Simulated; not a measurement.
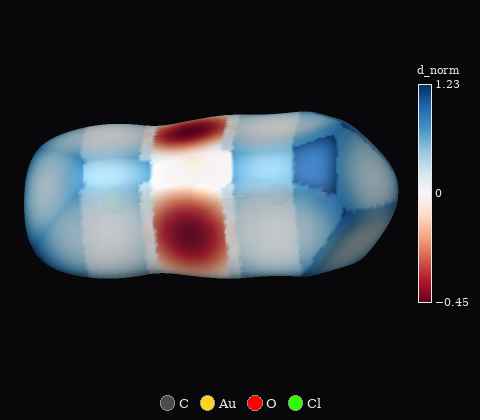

Hirshfeld surface computed for the CAuClO molecule in AuCClO (Cmcm), coloured by d_norm.

The surface is where the fragment's share of the procrystal density (the sum of the densities of spherically averaged neutral Hartree-Fock atoms) equals one half. d_i and d_e are the distances from the surface to the nearest nucleus inside and outside; d_norm adds both, each measured against its van der Waals radius (Alvarez: C 1.77 Å, Au 2.32 Å, O 1.50 Å, Cl 1.82 Å), so red marks contacts shorter than the sum of radii, white equal and blue longer. From Rb on the atoms have core potentials, so only their outer electrons count.

Origin of the cell: the input geometry of an electronic-structure calculation (not necessarily at equilibrium).

```cif
data_structure
_symmetry_space_group_name_H-M 'Cmcm'
_symmetry_Int_Tables_number 63
_cell_length_a 4.4729
_cell_length_b 16.6934
_cell_length_c 5.5809
_cell_angle_alpha 90.000
_cell_angle_beta 90.000
_cell_angle_gamma 90.000
_cell_volume 416.72
loop_
_atom_site_label
_atom_site_type_symbol
_atom_site_symmetry_multiplicity
_atom_site_Wyckoff_symbol
_atom_site_fract_x
_atom_site_fract_y
_atom_site_fract_z
_atom_site_occupancy
C1 C 4 c 0.50000 0.62138 0.75000 1
Au1 Au 4 c 0.50000 0.73599 0.75000 1
Cl1 Cl 4 c 0.00000 0.62808 0.25000 1
O1 O 4 c 0.50000 0.55278 0.75000 1
```

Which contact with the surroundings is the closest relative to the atoms' sizes?

Au···Au at 3.61 Å, 78 % of the sum of the van der Waals radii.

How is the surface shared among contacts (both directions of a pair summed)?

Cl···O 30 %, C···Cl 28 %, Au···Au 19 %, O···O 13 %, Au···Cl 5.3 %, Cl···Cl 2.1 %, C···C 2.1 %.

Give the size and shape of the surface.

It encloses about 98 Å³, has an area of about 120 Å² and a globularity of 0.86 (1 for a sphere).

The PBEsol single point behind this (16 atoms in its input) needed 1.5 s of wall time on 4 threads of Intel Xeon 6975P-C (Granite Rapids), with a peak memory of 0.72 GiB. Launch command: `dft run input.yaml --threads 4 --pin off --max-ram 5120MiB --backend cpu --events-out ev --progress --plain --runs-dir out`. The host was shared, so the time is rough. The program was a development build.
